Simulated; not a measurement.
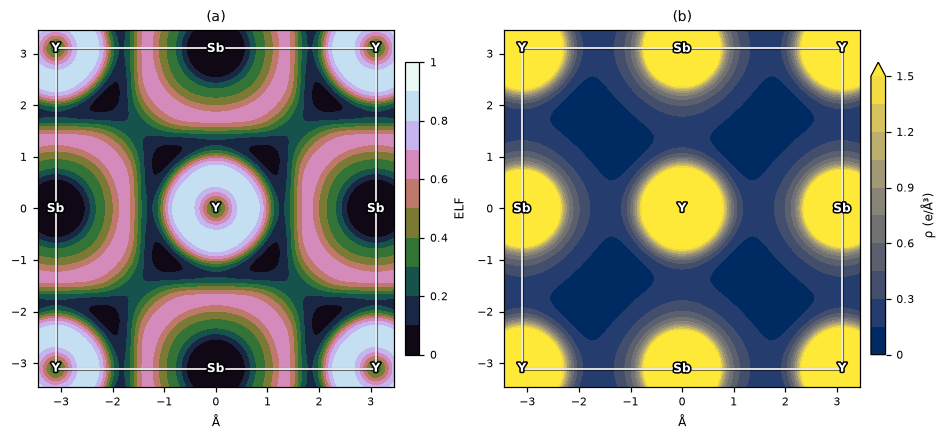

Figure. YSb. (a) electron localisation function; (b) valence pseudo-density on the (100) plane of the conventional cell.

Space group Fm-3m.

Theory: DFT PBE, scalar-relativistic, plane waves, PAW.

```
Y Sb
1.0
     6.20371    0.00000    0.00000
     0.00000    6.20371    0.00000
     0.00000    0.00000    6.20371
Y Sb
4 4
Cartesian
  3.1019 0.0000 0.0000
  0.0000 3.1019 0.0000
  0.0000 0.0000 3.1019
  3.1019 3.1019 3.1019
  0.0000 0.0000 0.0000
  3.1019 3.1019 0.0000
  3.1019 0.0000 3.1019
  0.0000 3.1019 3.1019
```

Question: Describe what can be read from this map.

Answer: Atoms in the plane: Y and Sb. Y–Sb (3.10 Å): ρ at the midpoint is about 0.22 e/Å³; the ELF peaks at about 0.65 in the valence shell of Sb, 1.4 Å from its nucleus, and drops to about 0.20 between the two atoms. Between the atoms the lowest density in this plane is 0.08 e/Å³. The features right at Y lie inside the PAW spheres, where the map follows smoothed inner orbitals and isn't to be read closely.

Question: Does the calculation make it a metal, or give it a gap?

Answer: It has no gap at the Fermi level in this calculation.

Time and hardware: a run of the PBE cell relaxation behind this (2 atoms in its input) took 23 s of wall time on one thread (processor not recorded). The command was `dft run input.yaml --threads 1 --pin off --max-ram 2560MiB --backend cpu --events-out ev --progress --plain --runs-dir out`. The program was a development build.
